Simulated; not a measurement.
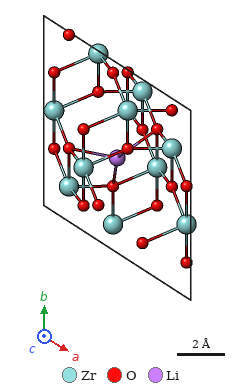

Starting structure of a defect cell of composition LiZr$_{10}$O$_{20}$. Style: ball-and-stick. Shown: the cell of the calculation (origin shifted), along the c axis.

Case: Li interstitial, charge +0, atoms relaxed at the host's cell.

All numbers below come from DFT PBE, scalar-relativistic, plane waves, PAW.

Input
```yaml
crystal:
  lattice:
    - [6.0467978926, -2.0155992975, -5.3802048142]
    - [2.0155992975, 6.0467978926, 5.3802048142]
    - [-2.0155992975, -6.0467978926, 5.3802048142]
  atoms:
    - { symbol: Zr, position: [0.8, 0.2, 0.6] }
    - { symbol: Zr, position: [1.0, 0.0, 0.0] }
    - { symbol: Zr, position: [0.4, 0.6, 0.8] }
    - { symbol: Zr, position: [0.6, 0.4, 0.2] }
    - { symbol: Zr, position: [0.2, 0.8, 0.4] }
    - { symbol: Zr, position: [0.7, 0.55, 0.65] }
    - { symbol: Zr, position: [0.9, 0.35, 0.05] }
    - { symbol: Zr, position: [0.3, 0.95, 0.85] }
    - { symbol: Zr, position: [0.5, 0.75, 0.25] }
    - { symbol: Zr, position: [0.1, 0.15, 0.45] }
    - { symbol: O, position: [0.0, 0.7988187037, 0.7988187037] }
    - { symbol: O, position: [0.2, 0.5988187037, 0.1988187037] }
    - { symbol: O, position: [0.6, 0.1988187037, 0.9988187037] }
    - { symbol: O, position: [0.8, 0.9988187037, 0.3988187037] }
    - { symbol: O, position: [0.4, 0.3988187037, 0.5988187037], spin: 0.2 }
    - { symbol: O, position: [0.8, 0.4011812963, 0.8011812963] }
    - { symbol: O, position: [1.0, 0.2011812963, 0.2011812963], spin: 0.2 }
    - { symbol: O, position: [0.4, 0.8011812963, 0.0011812963] }
    - { symbol: O, position: [0.6, 0.6011812963, 0.4011812963], spin: 0.2 }
    - { symbol: O, position: [0.2, 0.0011812963, 0.6011812963] }
    - { symbol: O, position: [0.7, 0.7511812963, 0.8511812963] }
    - { symbol: O, position: [0.9, 0.5511812963, 0.2511812963] }
    - { symbol: O, position: [0.3, 0.1511812963, 0.0511812963], spin: 0.2 }
    - { symbol: O, position: [0.5, 0.9511812963, 0.4511812963] }
    - { symbol: O, position: [0.1, 0.3511812963, 0.6511812963] }
    - { symbol: O, position: [0.7, 0.3488187037, 0.4488187037] }
    - { symbol: O, position: [0.9, 0.1488187037, 0.8488187037] }
    - { symbol: O, position: [0.3, 0.7488187037, 0.6488187037] }
    - { symbol: O, position: [0.5, 0.5488187037, 0.0488187037] }
    - { symbol: O, position: [0.1, 0.9488187037, 0.2488187037] }
    - { symbol: Li, position: [0.3285714286, 0.3142857143, 0.3], spin: 0.2 }
  host:
    lattice:
      - [-2.0155992975, 2.0155992975, 5.3802048142]
      - [2.0155992975, -2.0155992975, 5.3802048142]
      - [2.0155992975, 2.0155992975, -5.3802048142]
    atoms:
      - { symbol: Zr, position: [0.0, 0.0, 0.0] }
      - { symbol: Zr, position: [0.75, 0.25, 0.5] }
      - { symbol: O, position: [0.7988187037, 0.7988187037, 0.0] }
      - { symbol: O, position: [0.2011812963, 0.2011812963, 0.0] }
      - { symbol: O, position: [0.9511812963, 0.4511812963, 0.5] }
      - { symbol: O, position: [0.5488187037, 0.0488187037, 0.5] }
basis:
  ecutwfc: 420
  xc_grid: 2
kpoints:
  mp_grid: { grid: [2, 2, 2], shift: [0.5, 0.5, 0.5] }
hamiltonian:
  xc: pbe
scf:
  occupations: { method: gaussian, width: 0.01 }
output:
  forces: true
  stress: false
  eigenvalues: true
  populations: true
  charged_corrections: { defect_position: [0.32857143, 0.31428571, 0.3] }
magnetization:
  spin_polarized: true
relax:
  adjacent_minimum: "off"
  f_tol: 0.025
  max_steps: 45
```

Command:
```bash
dft run input.yaml --threads 4 --pin off --max-ram 6144MiB --backend cpu --events-out ev --progress --plain --runs-dir out
```

Where does the relaxation end?

Answer. The atom that moves furthest is Li31 (1.24 Å along [−1 3 1]). Largest moves by element: Li 1.24 Å, O 0.17 Å, Zr 0.07 Å. The cell stays as it was. Among the contacts that change: O12–Li31 3.087 → 1.940 Å, O23–Li31 2.141 → 3.189 Å, Zr2–Li31 2.599 → 3.364 Å, Zr7–Li31 3.480 → 2.896 Å. New bonds form: O12–Li31 (3.09 → 1.94 Å). Bonds break: O23–Li31 (2.14 → 3.19 Å). Bond angles that change, for instance: Zr4–O19–Li31 73.3° → 108.9°, Zr3–O15–Li31 139.4° → 109.3°, Zr9–O19–Li31 109.1° → 91.0°. Over 8 accepted moves (9 points after the start) the energy falls by 1.401 eV per cell of the calculation. The largest force component goes from 2 to 0.0091 eV/Å. 1 step only repeated the SCF at the same geometry.

Step by step:

```json
{"step": "0", "E − E(0), meV/atom": "0.00", "largest force component, eV/Å": "2.0378", "note": ""}
{"step": "1", "E − E(0), meV/atom": "-21.67", "largest force component, eV/Å": "0.5411", "note": ""}
{"step": "2", "E − E(0), meV/atom": "-26.71", "largest force component, eV/Å": "0.4688", "note": ""}
{"step": "3", "E − E(0), meV/atom": "-30.66", "largest force component, eV/Å": "0.4075", "note": ""}
{"step": "4", "E − E(0), meV/atom": "-34.52", "largest force component, eV/Å": "0.4362", "note": ""}
{"step": "5", "E − E(0), meV/atom": "-38.76", "largest force component, eV/Å": "0.4533", "note": ""}
{"step": "6", "E − E(0), meV/atom": "-42.63", "largest force component, eV/Å": "0.3527", "note": ""}
{"step": "7", "E − E(0), meV/atom": "-44.90", "largest force component, eV/Å": "0.1168", "note": ""}
{"step": "8", "E − E(0), meV/atom": "-45.20", "largest force component, eV/Å": "0.0092", "note": ""}
{"step": "9", "E − E(0), meV/atom": "-45.20", "largest force component, eV/Å": "0.0091", "note": "same geometry, SCF repeated"}
```

The end point in the same view:

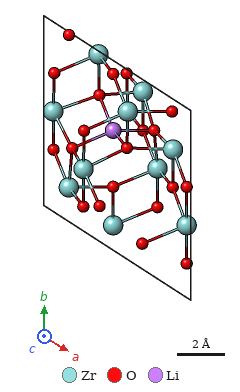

Limits of the set-up: the k-point mesh is coarse for a cell with partly filled bands; the periodic images lie only 8.3 Å apart, so the values are limited by the cell's size.

Time and hardware: the PBE relaxation behind this (31 atoms in its input) took 5.5 min (wall time) on 4 threads (processor not recorded). The program was a development build.
